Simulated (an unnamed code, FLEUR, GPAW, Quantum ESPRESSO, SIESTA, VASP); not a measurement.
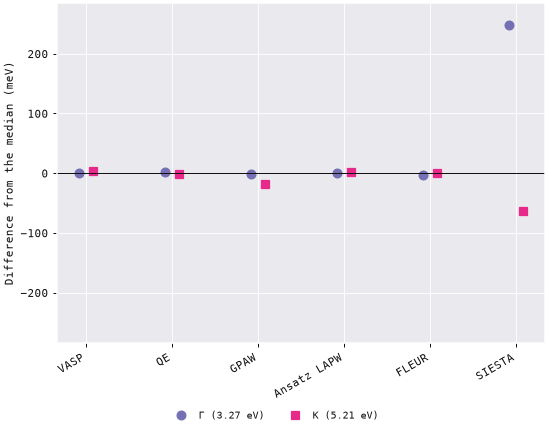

Lowest conduction level at each named k point, counted from the valence-band top at Γ, for AlN, space group P6_3/mmc, 4 atoms in the cell; a = 3.312 Å, c = 4.188 Å (hexagonal axes). Six programs ran PBE (no spin polarisation, no spin-orbit coupling) on the same cell and 9×9×7 k mesh. The plot shows each result less the median of the plane-wave and all-electron runs, which the legend gives.

Question: What spread should one expect between these programs?

Answer: The plane-wave and all-electron programs (VASP, Quantum ESPRESSO, unnamed-code LAPW, FLEUR and GPAW) agree within 23 meV at these points. SIESTA departs by up to +248 meV (at Γ).

```
         program          kind  valence electrons  Γ (eV)  K (eV)
            VASP   plane waves                 16   3.268   5.211
Quantum ESPRESSO   plane waves                 16   3.271   5.205
            GPAW   plane waves                 16   3.267   5.189
    unnamed LAPW  all-electron                  –   3.269   5.210
           FLEUR  all-electron                  –   3.266   5.208
          SIESTA   local basis                 16   3.516   5.145
```

Settings. VASP PAW PBE potentials, release 64 (Al, N), 520 eV cutoff, Fermi-Dirac smearing of 0.05 eV (VASP 6.6.1). SSSP 1.3 efficiency PBE, 816 eV cutoff, Fermi-Dirac smearing of 0.05 eV (Quantum ESPRESSO). GPAW PAW data sets (gpaw-data 1.2.1), 800 eV cutoff, Fermi-Dirac smearing of 0.05 eV (GPAW 26.7.0). all-electron LAPW, Fermi-Dirac smearing of 0.05 eV (unnamed code). all-electron, Fermi-Dirac smearing of 0.05 eV (FLEUR MaX-R8.1 (patched build s14)). PseudoDojo 0.4 standard (PBE files), DZP (energy shift 0.003 Ry) basis, Fermi-Dirac smearing of 0.05 eV (SIESTA 5.4.2).

LDA, GGA and most meta-GGA functionals understate gaps. The usual form of AlN is wurtzite. SIESTA: the basis of atomic orbitals isn't converged, which shifts gaps and empty levels.

Time and hardware:

|  | VASP | Quantum ESPRESSO | unnamed code | FLEUR | GPAW | SIESTA |
| --- | --- | --- | --- | --- | --- | --- |
| wall time | – | – | 10 s | – | – | – |
| run on | 1 core | 1 thread | 2 threads | 1 thread | 1 thread | 1 thread |
| processor | Intel Xeon Platinum 8375C (Ice Lake) | Arm Neoverse V1 | Intel Xeon Platinum 8259CL (Skylake/Cascade Lake) | Intel Xeon Platinum 8488C (Sapphire Rapids) | Arm Neoverse V1 | Arm Neoverse V1 |
| launch command | `mpirun -np 1 vasp_std > vasp.out` | `OMP_NUM_THREADS=1 pw.x -in pw.in > pw.out` | `dft run input.yaml --threads 2 --pin off --max-ram 6144MiB --backend cpu --events-out ev --progress --plain --runs-dir out` | `inpgen -f crystal.txt -profile fastHighL; fleur` | `OMP_NUM_THREADS=1 python run.py` | `siesta AlN.fdf > AlN.out 2>&1` |

Each run was timed once on a shared host, so it is rough. A time includes anything else that the run computed. The unnamed code was a development build. Quantum ESPRESSO was version 7.5.
